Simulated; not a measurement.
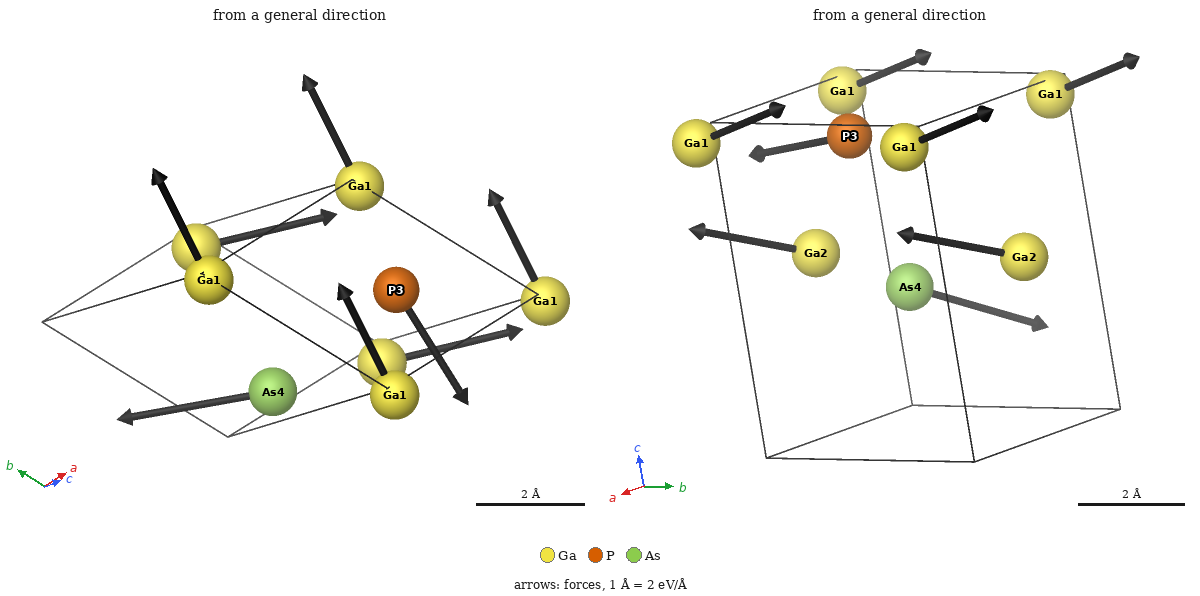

A spheres-only rendering, viewed from two general directions. The wireframe shows the cell (the run's own, in a reduced setting). The arrows are the computed forces on the atoms.

System: Ga₂AsP. Method: DFT r2SCAN, scalar-relativistic, plane waves, PAW; E_cut = 500 eV, k-points about 0.15 Å⁻¹ apart, Gaussian smearing of 0.05 eV, no spin polarisation.

> Would an optimiser stop at this geometry?

No. The atoms still feel forces of up to about 5.1 eV/Å, far above a usual threshold of 0.01 to 0.03 eV/Å.

> State the average force for each kind of atom.

Mean magnitudes: about Ga 4.3 eV/Å, As 5.1 eV/Å, P 4.3 eV/Å.

Its origin is a structure listed in the Materials Project. The cell was then strained or its atoms displaced on purpose. It was the input of a calculation with the program.

The r2SCAN single point behind this (4 atoms in its input) needed 68 s on 2 threads of AMD EPYC 9R45 (Zen 5), with a peak memory of 2.2 GiB. The host was shared with other jobs. The program was a development build.
